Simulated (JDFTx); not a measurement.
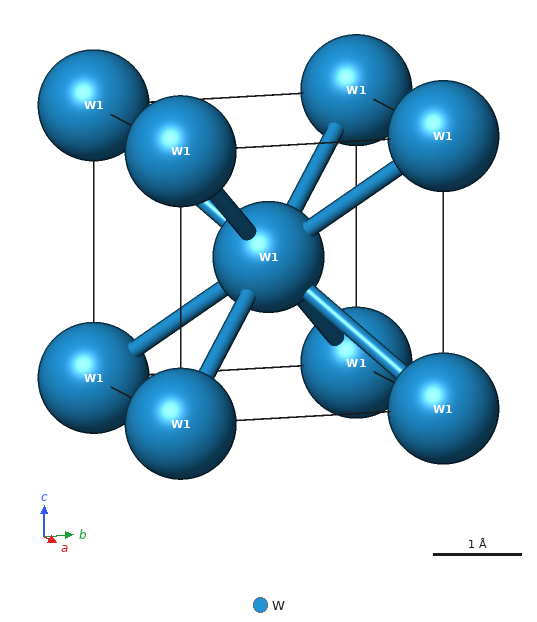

Figure 1. The structure as given in the input (ball-and-stick view of the cell 2 times as large as that of the calculation, set on its symmetry axes, seen slightly off an axis; atoms are numbered from 1 in the order of the input). An atom can appear more than once, as a periodic image.

## W: band-structure run

The run: band-structure run of W (1 atom in the cell). Method and program: Kohn-Sham DFT of a periodic cell, PBE, spin-orbit coupling, PseudoDojo-FR-PBE-0.4-standard, no spin polarisation (JDFTx 1.7.0 (patched build)).

The structure derives from an entry of the Crystallography Open Database.

Log
```
*************** JDFTx 1.7.0 (patched build) ***************

Input parsed successfully to the following command list (including defaults):
[... the input with its defaults ...]

---------- Initializing the Grid ----------
R =
[      -2.9902       2.9902       2.9902  ]
[       2.9902      -2.9902       2.9902  ]
[       2.9902       2.9902      -2.9902  ]
unit cell volume = 106.945
G =
[ -2.73906e-17    1.05063    1.05063  ]
[    1.05063 -2.73906e-17    1.05063  ]
[    1.05063    1.05063 -2.73906e-17  ]
Minimum fftbox size, Smin = [  32  32  32  ]
Chosen fftbox size, S = [  32  32  32  ]

---------- Exchange Correlation functional ----------
Initalized PBE GGA exchange.
Initalized PBE GGA correlation.

---------- Setting up pseudopotentials ----------
Width of ionic core gaussian charges (only for fluid interactions / plotting) set to 0

Reading pseudopotential file 'pseudo/W.upf':
  'W' pseudopotential, 'PBE' functional
  Generated using ONCVPSP code by D. R. Hamann
  14 valence electrons, 6 orbitals, 14 projectors, 1001 radial grid points, with lMax = 3
    5S    l: 0   occupation:  2.0   eigenvalue: -2.899149
    5P    l: 1   occupation:  4.0   eigenvalue: -1.486754
    5P    l: 1   occupation:  2.0   eigenvalue: -1.847599
    5D    l: 2   occupation:  2.4   eigenvalue: -0.154393
    5D    l: 2   occupation:  1.6   eigenvalue: -0.181151
    6S    l: 0   occupation:  2.0   eigenvalue: -0.210123
  Core radius for overlap checks: 2.00 bohrs.

Initialized 1 species with 1 total atoms.

Folded 50 k-points by 1x1x1 to 50 k-points.

---------- Setting up k-points, bands, fillings ----------
No reducable k-points.
Computing the number of bands and number of electrons
Calculating initial fillings.
nElectrons:  14.000000   nBands: 25   nStates: 50

----- Setting up reduced wavefunction bases (one per k-point) -----
average nbasis = 1151.920 , ideal nbasis = 1149.626

---------- Setting up ewald sum ----------
Optimum gaussian width for ewald sums = 1.867016 bohr.
Real space sum over 2197 unit cells with max indices [  6  6  6  ]
Reciprocal space sum over 2197 terms with max indices [  6  6  6  ]

---------- Allocating electronic variables ----------
Reading n from file 'run.n' ... done
Initializing wave functions:  linear combination of atomic orbitals
Note: number of bands (25) exceeds available atomic orbitals (20)

----------- Band structure minimization -------------
Minimization will be done independently for each quantum number.

---- Minimization of quantum number:     0  [ +0.0000000 +0.0000000 +0.0000000 ]  0.020000000 ----
BandDavidson: Iter:   0  Eband: +0.221702576640449
BandDavidson: Iter:   1  Eband: +0.190069465105214  dEband: -3.163311e-02
BandDavidson: Iter:   2  Eband: +0.180092882647146  dEband: -9.976582e-03
BandDavidson: Iter:   3  Eband: +0.178339794922090  dEband: -1.753088e-03
[... 697 lines of inner loops ...]
BandDavidson: Iter:   8  Eband: +0.183612491437532  dEband: -2.250445e-06
BandDavidson: Iter:   9  Eband: +0.183611556280359  dEband: -9.351572e-07
BandDavidson: Converged (dEband<1.000000e-06)
	FillingsUpdate:  mu: +0.831393726  nElectrons: 14.000000
WARNING: these k-points are no uniform mesh, so that mu and the fillings of partly filled bands are only those of these points: take mu from the calculation that made the density or potential.

Dumping 'bands.eigStats' ...
	eMin: -1.888928 at state 24 ( [ +0.000000 +0.000000 +0.000000 ] spin 0 )
	HOMO: +0.830289 at state 3 ( [ +0.150000 -0.150000 +0.150000 ] spin 0 )
	mu  : +0.831394
	LUMO: +0.831962 at state 14 ( [ +0.214286 -0.214286 +0.500000 ] spin 0 )
	eMax: +1.596183 at state 40 ( [ +0.425000 -0.275000 +0.425000 ] spin 0 )
	HOMO-LUMO gap: +0.001672
	Optical gap  : +0.022651 at state 6 ( [ +0.300000 -0.300000 +0.300000 ] spin 0 )
Done!
```

This output came from the following input.

Input file
```
lattice \
   -2.9901986847     2.9901986847     2.9901986847 \
    2.9901986847    -2.9901986847     2.9901986847 \
    2.9901986847     2.9901986847    -2.9901986847
coords-type Lattice
ion W      0.0000000000     0.0000000000     0.0000000000 1

ion-species pseudo/W.upf
elec-cutoff 37
elec-ex-corr gga-PBE
elec-smearing Fermi 0.0018374661
elec-n-bands 25
spintype spin-orbit
electronic-minimize nIterations 30 energyDiffThreshold 1e-06
davidson-band-ratio 1.3
forces-output-coords Cartesian
include path.kpoints
symmetries none
fix-electron-density run.$VAR

dump-name bands.$VAR
dump End Ecomponents EigStats BandEigs Kpoints Forces
```

File path.kpoints
```
kpoint +0.0000000000 +0.0000000000 +0.0000000000 0.020000000000
kpoint +0.0500000000 -0.0500000000 +0.0500000000 0.020000000000
kpoint +0.1000000000 -0.1000000000 +0.1000000000 0.020000000000
kpoint +0.1500000000 -0.1500000000 +0.1500000000 0.020000000000
kpoint +0.2000000000 -0.2000000000 +0.2000000000 0.020000000000
kpoint +0.2500000000 -0.2500000000 +0.2500000000 0.020000000000
kpoint +0.3000000000 -0.3000000000 +0.3000000000 0.020000000000
kpoint +0.3500000000 -0.3500000000 +0.3500000000 0.020000000000
kpoint +0.4000000000 -0.4000000000 +0.4000000000 0.020000000000
kpoint +0.4500000000 -0.4500000000 +0.4500000000 0.020000000000
kpoint +0.5000000000 -0.5000000000 +0.5000000000 0.020000000000
kpoint +0.4285714286 -0.4285714286 +0.5000000000 0.020000000000
kpoint +0.3571428571 -0.3571428571 +0.5000000000 0.020000000000
kpoint +0.2857142857 -0.2857142857 +0.5000000000 0.020000000000
kpoint +0.2142857143 -0.2142857143 +0.5000000000 0.020000000000
kpoint +0.1428571429 -0.1428571429 +0.5000000000 0.020000000000
kpoint +0.0714285714 -0.0714285714 +0.5000000000 0.020000000000
kpoint +0.0000000000 +0.0000000000 +0.5000000000 0.020000000000
kpoint +0.0000000000 +0.0000000000 +0.4285714286 0.020000000000
kpoint +0.0000000000 +0.0000000000 +0.3571428571 0.020000000000
kpoint +0.0000000000 +0.0000000000 +0.2857142857 0.020000000000
kpoint +0.0000000000 +0.0000000000 +0.2142857143 0.020000000000
kpoint +0.0000000000 +0.0000000000 +0.1428571429 0.020000000000
kpoint +0.0000000000 +0.0000000000 +0.0714285714 0.020000000000
kpoint +0.0000000000 +0.0000000000 +0.0000000000 0.020000000000
kpoint +0.0277777778 +0.0277777778 +0.0277777778 0.020000000000
kpoint +0.0555555556 +0.0555555556 +0.0555555556 0.020000000000
kpoint +0.0833333333 +0.0833333333 +0.0833333333 0.020000000000
kpoint +0.1111111111 +0.1111111111 +0.1111111111 0.020000000000
kpoint +0.1388888889 +0.1388888889 +0.1388888889 0.020000000000
kpoint +0.1666666667 +0.1666666667 +0.1666666667 0.020000000000
kpoint +0.1944444444 +0.1944444444 +0.1944444444 0.020000000000
kpoint +0.2222222222 +0.2222222222 +0.2222222222 0.020000000000
kpoint +0.2500000000 +0.2500000000 +0.2500000000 0.020000000000
kpoint +0.2750000000 +0.1750000000 +0.2750000000 0.020000000000
kpoint +0.3000000000 +0.1000000000 +0.3000000000 0.020000000000
kpoint +0.3250000000 +0.0250000000 +0.3250000000 0.020000000000
kpoint +0.3500000000 -0.0500000000 +0.3500000000 0.020000000000
kpoint +0.3750000000 -0.1250000000 +0.3750000000 0.020000000000
kpoint +0.4000000000 -0.2000000000 +0.4000000000 0.020000000000
kpoint +0.4250000000 -0.2750000000 +0.4250000000 0.020000000000
kpoint +0.4500000000 -0.3500000000 +0.4500000000 0.020000000000
kpoint +0.4750000000 -0.4250000000 +0.4750000000 0.020000000000
kpoint +0.5000000000 -0.5000000000 +0.5000000000 0.020000000000
kpoint +0.2500000000 +0.2500000000 +0.2500000000 0.020000000000
kpoint +0.2000000000 +0.2000000000 +0.3000000000 0.020000000000
kpoint +0.1500000000 +0.1500000000 +0.3500000000 0.020000000000
kpoint +0.1000000000 +0.1000000000 +0.4000000000 0.020000000000
kpoint +0.0500000000 +0.0500000000 +0.4500000000 0.020000000000
kpoint +0.0000000000 +0.0000000000 +0.5000000000 0.020000000000
```

Launch command:
```bash
jdftx -c 1 -i bands.in -o bands.out
```

Summary

- outcome: converged
- space group (tolerance 0.01 Å): Im-3m (229)
- electrons treated: 14
- gap on the band path: 0.00 eV
- hardware: 1 thread of Intel Xeon @ 2.50GHz (Skylake/Cascade Lake), 189 GiB of memory available, shared host
- wall time: 38 s
- peak memory: 0.1 GiB
